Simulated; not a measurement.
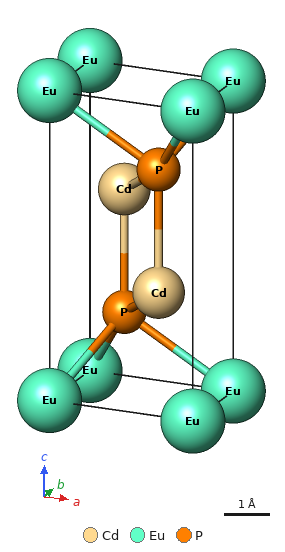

Reference structure: a crystal of EuCd$_{2}$P$_{2}$ (built on the EuCd2P2-type type). The picture is a ball-and-stick view of the cell of the calculation, seen slightly off an axis.

These are results of DFT PBE, spin-orbit coupling, plane waves, PAW, not measurements. (plane-wave cutoff 420 eV; k-point mesh 8 × 8 × 4; occupations gaussian; smearing width 0.05 eV; spin-orbit)

Change: The volume is changed by +3.6 %. The cell's shape and the atoms are relaxed at that volume.

Input
```yaml
crystal:
  lattice:
    - [4.4137997269, 0.0, 0.0]
    - [-2.2068998635, 3.8224626907, 0.0]
    - [0.0, 0.0, 7.1714026777]
  atoms:
    - { symbol: Cd, position: [0.6666666667, 0.3333333333, 0.3606695882] }
    - { symbol: Cd, position: [0.3333333333, 0.6666666667, 0.6393304118] }
    - { symbol: Eu, position: [0.0, 0.0, 0.0], spin: 7.01, spin_axis: [0.0, 0.0, 1.0] }
    - { symbol: P, position: [0.6666666667, 0.3333333333, 0.7555837338] }
    - { symbol: P, position: [0.3333333333, 0.6666666667, 0.2444162662] }
basis:
  ecutwfc: 420
  ecutrho_ratio: 4
kpoints:
  mp_grid: { grid: [8, 8, 4] }
hamiltonian:
  xc: pbe
scf:
  occupations: { method: gaussian, width: 0.05 }
output:
  forces: true
  stress: true
  eigenvalues: true
  populations: true
  write_density: true
  write_potential: true
  elf: true
  volumetric_format: npy
magnetization:
  noncollinear: true
  spin_orbit: true
relax:
  f_tol: 0.01
  max_steps: 40
  cell: { stress_tol: 0.1, fix: [volume] }
```

Run as
```bash
dft run input.yaml --threads 4 --pin off --max-ram 7168MiB --backend cpu --events-out ev --progress --plain --runs-dir out
```

**What is the effect?**

Energy change: +5.6 meV per atom. The pressure goes from −0.2 to −1.9 GPa. The absolute magnetisation stays at 7.05 μB per cell. The volume changes by +3.6 %, with a = b 4.361 → 4.410 Å (+1.1 %), c 7.093 → 7.183 Å (+1.3 %). The largest moves relative to the cell, 0.017 Å, are those of P4 and P5. P5 goes along +c. Largest moves by element: P 0.017 Å, Cd 0.004 Å. Eu stays in place. Some distances before and after: Eu–P 3.053 → 3.098 Å, Cd–P 2.651 → 2.677 Å, Cd–P 2.811 → 2.827 Å. The space group stays P-3m1 (No. 164).

Limits of the set-up: 4f states are treated without a Hubbard U.

Of two timed runs behind this (PBE fixed-volume relaxation with spin-orbit coupling; inputs of 5 atoms), the shorter took 37 s of wall time and the longer 1.7 min, on 4 threads of Intel Xeon 6975P-C (Granite Rapids). The hosts were shared, and the program was a development build.
